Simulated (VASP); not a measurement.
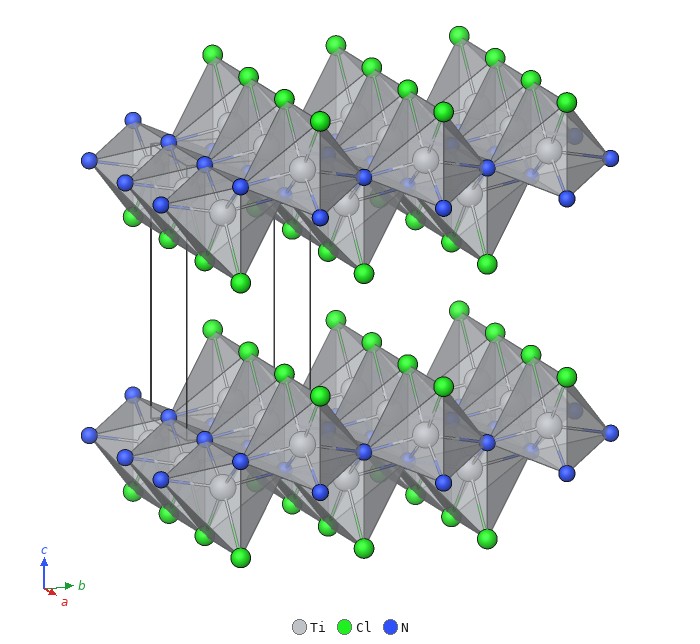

Polyhedra are drawn about Ti (bonds: Cl–Ti below 2.8 Å and N–Ti below 2.3 Å); other atoms are plain spheres.

System TiNCl (space group Pmmn, No. 59); source of the atomic positions: the end point of a relaxation with VASP Kohn-Sham DFT of a periodic cell, PBE, VASP PAW PBE potentials, hard (VASP 6.6.1).

**What figure surrounds each Ti atom, and what does it share with the other drawn polyhedra?**

Ti: TiCl2N4 octahedron, sharing edges with six neighbours and corners with two neighbours.

**How do these polyhedra hang together as a whole?**

They form layers of corner- and edge-sharing octahedra parallel to (001).

The PBE cell relaxation behind this (6 atoms in its input) took 19 min of wall time on one MPI rank of Intel Xeon 6975P-C (Granite Rapids). Launch command: `mpirun -np 1 vasp_std > vasp.out`. The host was shared, so the time is rough.
